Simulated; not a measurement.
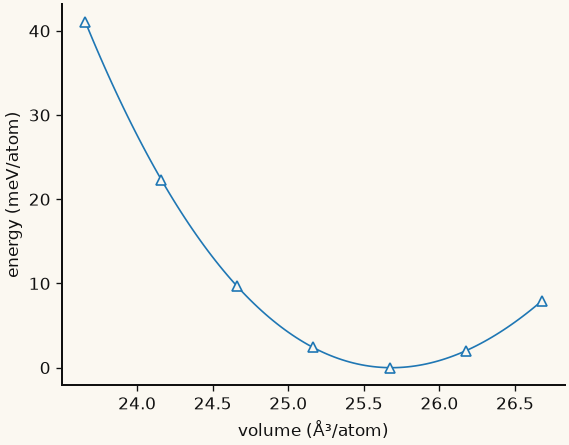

Plotted: energy against volume for InP, space group F-43m (No. 216).

Starting cell:
```
CELL_PARAMETERS angstrom
0.00000 2.93050 2.93050
2.93050 0.00000 2.93050
2.93050 2.93050 0.00000
ATOMIC_POSITIONS crystal
In 0.00000 0.00000 0.00000
P 0.75000 0.75000 0.75000
```

Computed with an electronic-structure code: plane-wave DFT, no spin polarisation; energies at scaled volumes of the given cell, shape and fractions fixed, counted from the fit's minimum, third-order Birch-Murnaghan fit. Level: PBE0.

- k mesh: 4×4×4
- occupations: Fermi–Dirac
- smearing width: 0.05 eV
- potentials: built-in PAW
- wave cutoff: 420 eV
- density cutoff: 1680 eV

From this curve and the settings, what does the calculation give for the pressure at the same points?

The pressure falls from 6.99 GPa at volume 23.66 Å³/atom to −2.48 GPa at 26.68 Å³/atom, and changes sign near 25.69 Å³/atom.

| volume (Å³/atom) | pressure (GPa) |
| --- | --- |
| 23.66 | 6.99 |
| 24.16 | 4.96 |
| 24.66 | 3.14 |
| 25.17 | 1.51 |
| 25.67 | 0.04 |
| 26.17 | −1.29 |
| 26.68 | −2.48 |

Keep in mind: coarse k mesh.

Time and hardware: the PBE0 equation of state behind this (2 atoms in its input) took 83 s (wall time) on 2 threads of Intel Xeon Platinum 8375C (Ice Lake). The host was shared with other jobs. The program was a development build.
